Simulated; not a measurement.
W: geometry relaxation (part 1 of 4)

The run: geometry relaxation of W (slab, 36 atoms in the cell). Method and program: DFT PBE+D3(BJ), scalar-relativistic, plane waves, PAW, no spin polarisation.

The structure derives from an entry of the Crystallography Open Database. The input holds or restrains some coordinates. Figures and captions count atoms from 1; the log counts them from 0 in places.

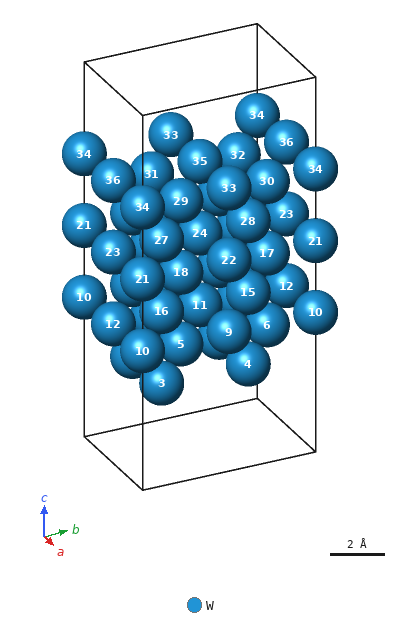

Figure 1. The structure as given in the input (spheres-only view of the cell of the calculation, with the vacuum cut short, seen slightly off an axis; atoms are numbered from 1 in the order of the input). An atom can appear more than once, as a periodic image.

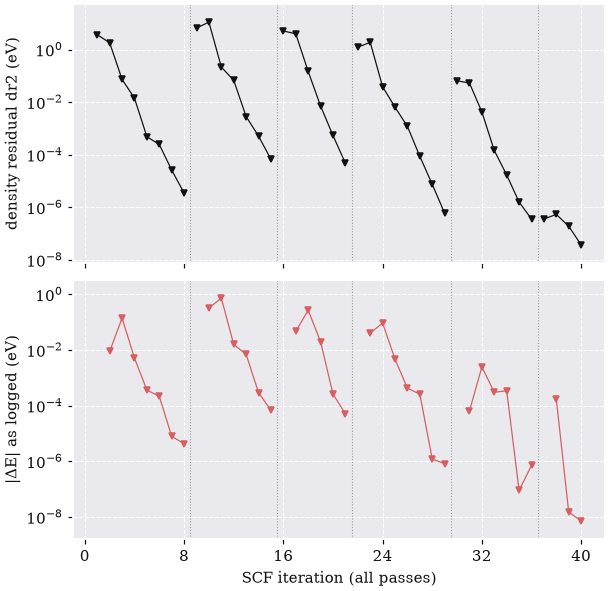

Figure 2. Convergence of the self-consistent field: density residual dr2 and size of the energy change against the SCF iteration. The dotted lines part the SCF passes of the relaxation: geometry steps, rejected trials and re-solves on a re-selected basis. The 6 passes take 4 to 8 iterations each, 40 in all.

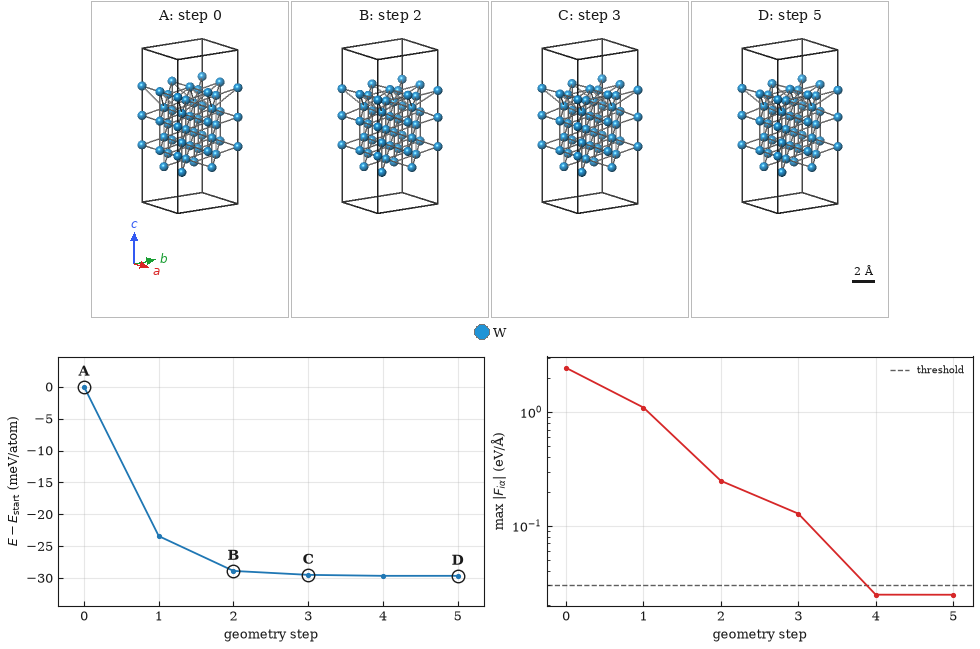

Figure 3. Frames of the restrained relaxation (ball-and-stick view of the cell of the calculation, with the vacuum cut short (origin shifted), seen slightly off an axis) above the curves, on which the letters mark them (the first geometry is step 0 here and step 1 in the log).

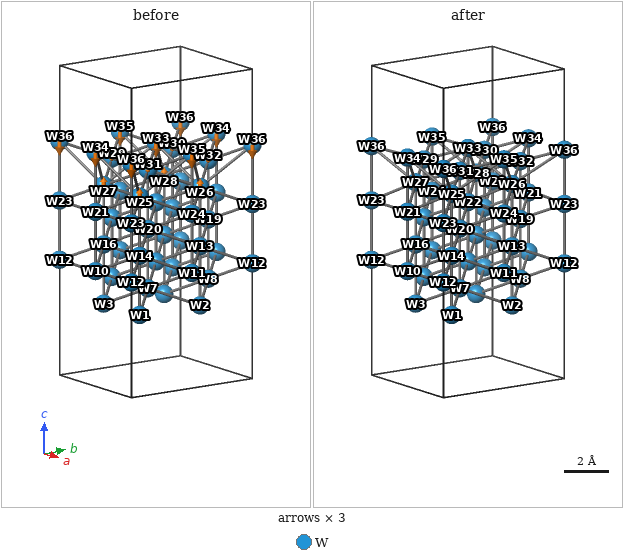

Figure 4. Before (left) and after (right) the restrained relaxation, at one scale (ball-and-stick view of the cell of the calculation, with the vacuum cut short (origin shifted), seen slightly off an axis). The orange arrows give the displacements, magnified 3 times. The energy falls by 29.7 meV per atom in 5 geometry steps. The largest force component left free by the constraints goes from 2.4 to 0.025 eV/Å. The largest moves, 0.23 Å, are those of W33, W34, W35 and W36. The cell stays as it was. Among the contacts that change: W21–W34 2.736 → 2.503 Å, W25–W34 3.159 → 2.968 Å, W13–W26 2.736 → 2.868 Å, W17–W30 2.736 → 2.670 Å. (Atoms are counted from 1 in the order of the input.)

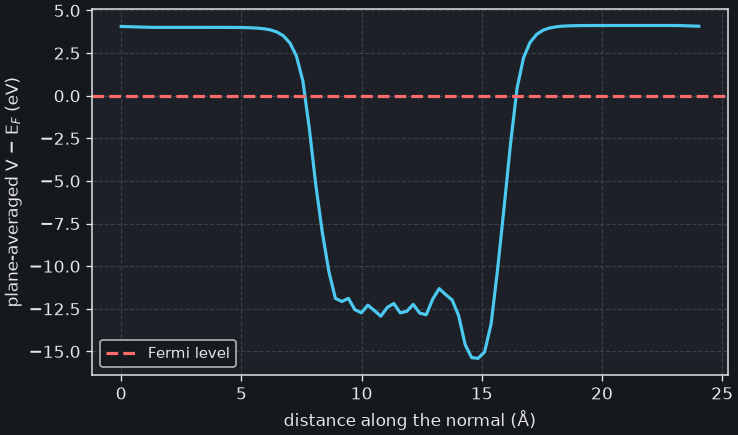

Figure 5. Plane average of the electrostatic potential energy of an electron across the cell, from the Fermi level. The vacuum level lies 4.12 eV above the Fermi level on the upper side and 4.01 eV on the lower.

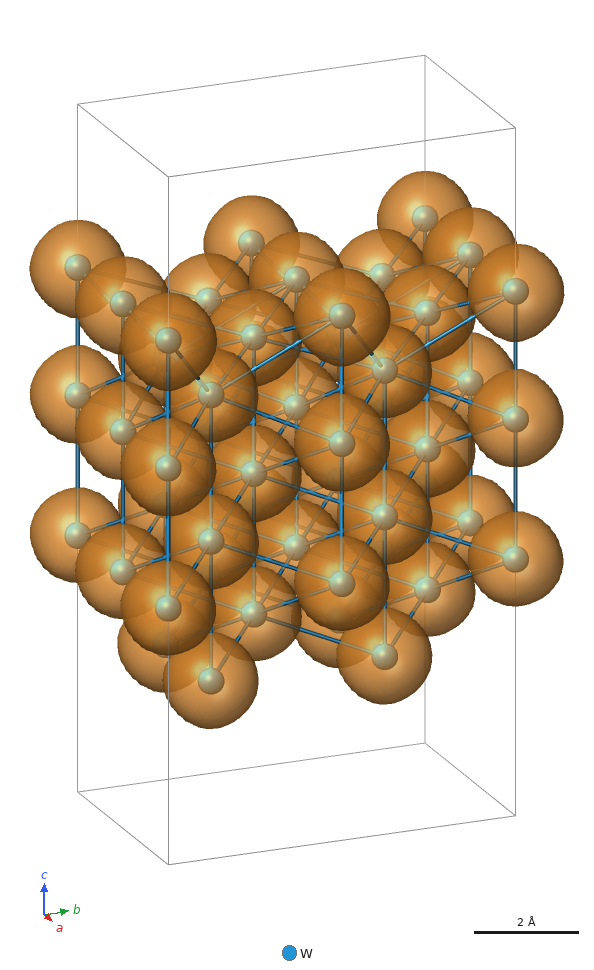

Figure 6. Isosurface of the valence electron density at 1 e/Å³ (orange), seen slightly off an axis. Sticks mark near contacts. At this value the density breaks into separate islands; it holds about 65 % of the electrons treated as valence (semicore included). It is pinched off along the W–W (2.50 Å), W–W (2.67 Å), W–W (2.73 Å) and W–W (2.78 Å) contacts. On the grid the lowest density along these lines, outside the cores, is 0.67 e/Å³ (W–W, 2.50 Å), 0.49 e/Å³ (W–W, 2.67 Å), 0.42 e/Å³ (W–W, 2.73 Å) and 0.38 e/Å³ (W–W, 2.78 Å). The plotted fields are those of the smooth pseudo-waves, so they aren't physical inside the PAW spheres.

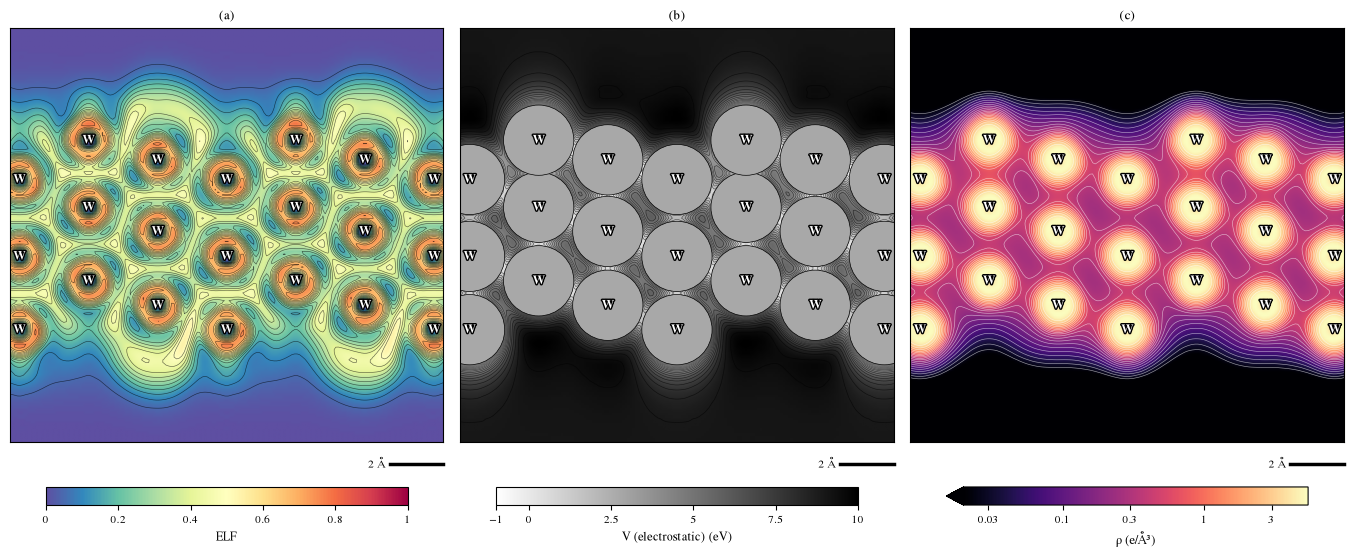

Figure 7. (a) electron localisation function; (b) electrostatic potential energy of an electron; (c) valence electron density on the (110) plane of the calculation cell, a cut from vacuum to vacuum. Grey discs, where drawn, cover atomic cores. The section cuts through W sites. W–W (2.50 Å): the density is about 0.67 e/Å³ at the midpoint; the ELF is about 0.45 at the midpoint (metallic bonding. W–W (2.67 Å): ρ is about 0.49 e/Å³ halfway; the ELF is about 0.45 at the midpoint, as expected for nearly free electrons, as in a simple metal. W–W (2.76 Å): the density is about 0.41 e/Å³ at the midpoint; the ELF is about 0.40 at the midpoint (metallic bonding. W–W (2.87 Å): ρ at the midpoint is about 0.35 e/Å³; the ELF is about 0.40 at the midpoint, as expected for nearly free electrons, as in a simple metal. The density dies away to nearly zero in the vacuum. The strong features right at W lie inside the PAW spheres (semicore, d or f shells) and say nothing about bonding.

The input that produced these results follows, with the program's output.

Input
```yaml
crystal:
  lattice:
    - [8.936386305, 0.0, 0.0]
    - [-4.4681931525, 7.7391375582, 0.0]
    - [0.0, 0.0, 24.2965288639]
  atoms:
    - { symbol: W, position: [0.3333333333, 0.1666666667, 0.3498442122] }
    - { symbol: W, position: [0.3333333333, 0.6666666667, 0.3498442122] }
    - { symbol: W, position: [0.8333333333, 0.1666666667, 0.3498442122] }
    - { symbol: W, position: [0.8333333333, 0.6666666667, 0.3498442122] }
    - { symbol: W, position: [0.6666666667, 0.3333333333, 0.3873831592] }
    - { symbol: W, position: [0.6666666667, 0.8333333333, 0.3873831592] }
    - { symbol: W, position: [0.1666666667, 0.3333333333, 0.3873831592] }
    - { symbol: W, position: [0.1666666667, 0.8333333333, 0.3873831592] }
    - { symbol: W, position: [0.0, 0.5, 0.4249221061] }
    - { symbol: W, position: [0.0, 0.0, 0.4249221061] }
    - { symbol: W, position: [0.5, 0.5, 0.4249221061] }
    - { symbol: W, position: [0.5, 0.0, 0.4249221061] }
    - { symbol: W, position: [0.3333333333, 0.6666666667, 0.4624610531] }
    - { symbol: W, position: [0.3333333333, 0.1666666667, 0.4624610531] }
    - { symbol: W, position: [0.8333333333, 0.6666666667, 0.4624610531] }
    - { symbol: W, position: [0.8333333333, 0.1666666667, 0.4624610531] }
    - { symbol: W, position: [0.6666666667, 0.8333333333, 0.5] }
    - { symbol: W, position: [0.6666666667, 0.3333333333, 0.5] }
    - { symbol: W, position: [0.1666666667, 0.8333333333, 0.5] }
    - { symbol: W, position: [0.1666666667, 0.3333333333, 0.5] }
    - { symbol: W, position: [0.0, 0.0, 0.5375389469] }
    - { symbol: W, position: [0.0, 0.5, 0.5375389469] }
    - { symbol: W, position: [0.5, 0.0, 0.5375389469] }
    - { symbol: W, position: [0.5, 0.5, 0.5375389469] }
    - { symbol: W, position: [0.3333333333, 0.1666666667, 0.5750778939] }
    - { symbol: W, position: [0.3333333333, 0.6666666667, 0.5750778939] }
    - { symbol: W, position: [0.8333333333, 0.1666666667, 0.5750778939] }
    - { symbol: W, position: [0.8333333333, 0.6666666667, 0.5750778939] }
    - { symbol: W, position: [0.6666666667, 0.3333333333, 0.6126168408] }
    - { symbol: W, position: [0.6666666667, 0.8333333333, 0.6126168408] }
    - { symbol: W, position: [0.1666666667, 0.3333333333, 0.6126168408] }
    - { symbol: W, position: [0.1666666667, 0.8333333333, 0.6126168408] }
    - { symbol: W, position: [0.0, 0.5, 0.6501557878] }
    - { symbol: W, position: [0.0, 0.0, 0.6501557878] }
    - { symbol: W, position: [0.5, 0.5, 0.6501557878] }
    - { symbol: W, position: [0.5, 0.0, 0.6501557878] }
basis:
  ecutwfc: 420
kpoints:
  mp_grid: { grid: [6, 6, 1] }
hamiltonian:
  xc: pbe
  dispersion: d3bj
scf:
  occupations: { method: gaussian, width: 0.1 }
output:
  forces: true
  eigenvalues: true
  write_density: true
  write_potential: true
  elf: true
  volumetric_format: npy
relax:
  adjacent_minimum: "off"
  f_tol: 0.03
  max_steps: 70
  constraints: [{ sites: [0, 1, 2, 3, 4, 5, 6, 7, 8, 9, 10, 11, 12, 13, 14, 15] }]
efield:
  axis: 3
  dipole_correction: true
```

Launched with:
```bash
dft run input.yaml --threads 8 --pin off --max-ram 22528MiB --backend cpu --events-out ev --progress --plain --runs-dir out
```

Log
```
Engine: dft, x86_64-unknown-linux-gnu
Pseudopotentials: kind: paw
Pseudopotential: W, paw, valence charge 14, recommended cutoff 420 eV (normal), W.paw
Functional definition: PBE
  parameter kappa = 0.804
  parameter beta = 0.06672455060314922
  exchange = pbe_x(kappa = kappa, mu = beta*pi^2/3)
  correlation = pbe_c(beta = beta)
Crystal: 36 atoms, lattice volume = 1680.346 Å³
Basis set: ecut = 420 eV, 32787 PW (Γ), exchange–correlation on 120×120×360 points (8 copies of the dense FFT grid, shifted against one another)
Bands: 303, of which v1, the nominal top of the filled ones, is band 252 counted from 1 (251 counted from 0)
Symmetry: 24 space group operations
k-points: 7 of 36 (time reversal used)
Non-local potential: W, projectors of the file, l = 0: 3, l = 1: 2, l = 2: 2, l = 3: 1
PAW form: soft (Blöchl's): semilocal exchange-correlation on the pseudo side does not see the compensation charge
PAW one-centre angular grid: W, 590 points (default); XC on 64 Gauss nodes
Initial density: superposition of atomic densities (neutral atoms: chi_scale 0, normalization atom), corrected by the library's trained network
Initial wavefunctions: pseudopotential atomic-orbital guess
Functional: x = pbe(κ = 0.804, μ = 0.2195149727645171), c = pbe(β = 0.06672455060314922)
SCF iter   1: F=—  HF=-373837.595064 eV  |F-HF|=—  |Δ(HF+E_count)|=         —  Δρ=5.81e-3  dr2=3.66e0  ethr=1.77e-3  p=0.000 e·Å  D=2.59e-13 V/Å  ΔV_dip=-0.00 eV  dr2_dipole=2.90e-11  V_vac-E_F(+/−)=4.25/4.25 eV  ⟨swp⟩=11.3  Hψ=11068  notcnv=0
efield: sawtooth ramp at fractional position 0.9500 (placed from the atoms, in the widest stretch of the axis that holds none; the zero of the levels goes with the place), width 0.1000; the density the first Hamiltonian is built on has a dipole p = 0.000 e·Å; the dipole correction subtracts the counter field D = 2.59e-13 V/Å, which shifts the + side's vacuum level by -0.00 eV against the − side's; the planar-averaged density in the ramp window peaks in size at 7.3e-5 e/Å³
preconditioner: auto → LDOS  [metal: Δε(μ)=0.051 eV  Ē_g=4.326 eV  σ=0.100 eV  W_gap=0.28  n_scr=322 (ndim 8)  ℏωp=13.3 eV  f_vac=0.565  D(μ)=25.33/eV (n_scr^D=138)  β→1.0]
SCF iter   2: F=—  HF=-373837.586172 eV  |F-HF|=—  |Δ(HF+E_count)|=   8.89e-3  Δρ=5.21e-3  dr2=1.81e0  ethr=7.25e-4  p=0.000 e·Å  D=2.24e-7 V/Å  ΔV_dip=-0.00 eV  dr2_dipole=1.14e-10  V_vac-E_F(+/−)=3.88/3.88 eV  ⟨swp⟩=2.6  Hψ=3090  notcnv=0  defer=246
SCF iter   3: F=—  HF=-373837.445740 eV  |F-HF|=—  |Δ(HF+E_count)|=   1.40e-1  Δρ=1.32e-3  dr2=7.31e-2  ethr=3.59e-4  p=0.000 e·Å  D=1.07e-7 V/Å  ΔV_dip=-0.00 eV  dr2_dipole=6.61e-12  V_vac-E_F(+/−)=3.95/3.95 eV  ⟨swp⟩=2.0  Hψ=2682  notcnv=0  defer=246
SCF iter   4: F=—  HF=-373837.440611 eV  |F-HF|=—  |Δ(HF+E_count)|=   5.13e-3  Δρ=5.37e-4  dr2=1.41e-2  ethr=1.45e-5  p=0.000 e·Å  D=1.52e-7 V/Å  ΔV_dip=-0.00 eV  dr2_dipole=3.53e-12  V_vac-E_F(+/−)=3.92/3.92 eV  ⟨swp⟩=2.7  Hψ=2791  notcnv=0  defer=246
SCF iter   5: F=—  HF=-373837.440250 eV  |F-HF|=—  |Δ(HF+E_count)|=   3.62e-4  Δρ=1.30e-4  dr2=4.84e-4  ethr=2.79e-6  p=0.000 e·Å  D=1.37e-7 V/Å  ΔV_dip=-0.00 eV  dr2_dipole=4.11e-11  V_vac-E_F(+/−)=3.90/3.90 eV  ⟨swp⟩=2.6  Hψ=2907  notcnv=0  defer=157
SCF iter   6: F=—  HF=-373837.440466 eV  |F-HF|=—  |Δ(HF+E_count)|=   2.16e-4  Δρ=7.36e-5  dr2=2.45e-4  ethr=9.61e-8  p=0.000 e·Å  D=1.06e-7 V/Å  ΔV_dip=-0.00 eV  dr2_dipole=1.27e-11  V_vac-E_F(+/−)=3.88/3.88 eV  ⟨swp⟩=3.1  Hψ=3460  notcnv=0  defer=157
SCF iter   7: F=—  HF=-373837.440474 eV  |F-HF|=—  |Δ(HF+E_count)|=   7.86e-6  Δρ=2.74e-5  dr2=2.61e-5  ethr=4.86e-8  p=0.000 e·Å  D=7.68e-8 V/Å  ΔV_dip=-0.00 eV  dr2_dipole=1.43e-11  V_vac-E_F(+/−)=3.88/3.88 eV  ⟨swp⟩=2.0  Hψ=2631  notcnv=0  defer=157
SCF iter   8: F=-373837.440480 eV  HF=-373837.440478 eV  |F-HF|=2.16e-6  |Δ(HF+E_count)|=   4.28e-6  Δρ=1.02e-5  dr2=3.49e-6  ethr=4.46e-9  p=0.000 e·Å  D=3.92e-8 V/Å  ΔV_dip=-0.00 eV  dr2_dipole=1.23e-11  V_vac-E_F(+/−)=3.88/3.88 eV  ⟨swp⟩=24.4  Hψ=24509  notcnv=0
SCF 1 converged in 8 iterations: F = -373837.440480 eV  dr2 = 3.49e-6
  greatest PAW one-centre occupation: 1.000 electrons in one spin orbital (limit 2), on the W atom at site 31 (counted from 0), in its partial waves of l = 0
relax step   1: F+E_penalty+E_count = -373837.44048007 eV  Δ(F+E_penalty+E_count) = +0.000e0 eV  max|allowed force component| = 2.446e0 eV/Å  Δτ_max = 0.0000 Å  (8 SCF iters, dr2 threshold 2.25e-5 eV, accepted)
Initial density: handed on by an earlier stage of this run
Initial wavefunctions: those handed on with the density
iter 1 solved again at ethr=1.21e-3 eV; its pass at ethr=3.10e-3 eV (dr2=6.10e0 eV) is discarded
```

Cost: the PBE+D3(BJ) relaxation behind this (36 atoms in its input) took 5.4 min of wall time on 8 threads of Intel Xeon Platinum 8488C (Sapphire Rapids), with a peak memory of 13 GiB. The host was shared, and the program was a development build.
